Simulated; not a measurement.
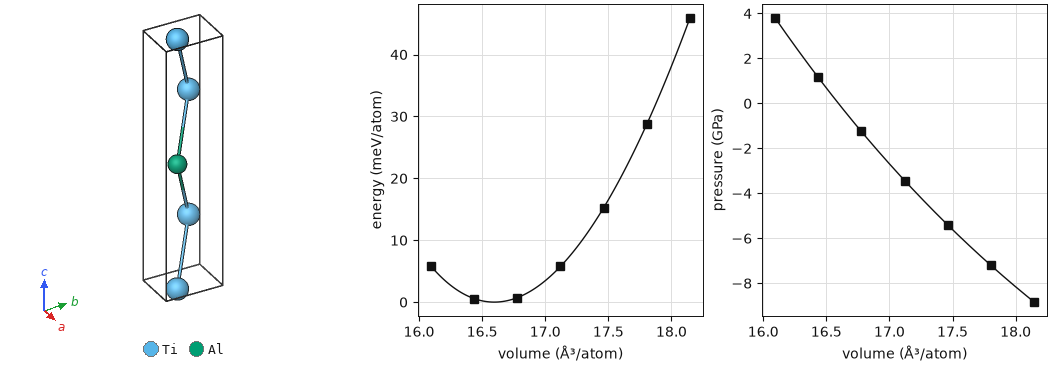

The picture above shows the energy and pressure against volume for Ti₃Al, space group P-6m2 (No. 187). The conventional cell is drawn beside the plot.

The given structure:
```
Ti Al
1.0
     2.92754    0.00000    0.00000
    -1.46377    2.53533    0.00000
     0.00000    0.00000    9.22636
Ti Al
3 1
Cartesian
  0.0000 1.6902 2.3011
  0.0000 1.6902 6.9253
  1.4638 0.8451 0.0000
  1.4638 0.8451 4.6132
```

How it was computed, with an electronic-structure code: plane-wave DFT, no spin polarisation; energies at scaled volumes of the given cell, shape and fractions fixed, counted from the fit's minimum, third-order Birch-Murnaghan fit. Level: PBEsol.

- k mesh: 10×10×3
- occupations: Fermi–Dirac
- smearing width: 0.05 eV
- potentials: built-in PAW
- wave cutoff: 420 eV
- density cutoff: 1680 eV

Q: How stiff is the solid, and where is its volume at rest?

A: A third-order Birch–Murnaghan fit gives V0 = 16.60 Å³/atom, B0 = 117 GPa and B′ = 3.8.

Q: Read off the course of the pressure.

A: It falls from 3.81 GPa at volume 16.09 Å³/atom to −8.84 GPa at 18.15 Å³/atom, and changes sign near 16.60 Å³/atom.

Limits of the calculation: the atomic fractions, and in a volume scan the shape, are frozen while scaling, which makes layered, chain and framework solids too stiff.

A run of the PBEsol equation of state behind this (4 atoms in its input) took 24 s (wall time) on one thread of Intel Xeon at 2.3 GHz. The host was shared with other jobs. The program was a development build.
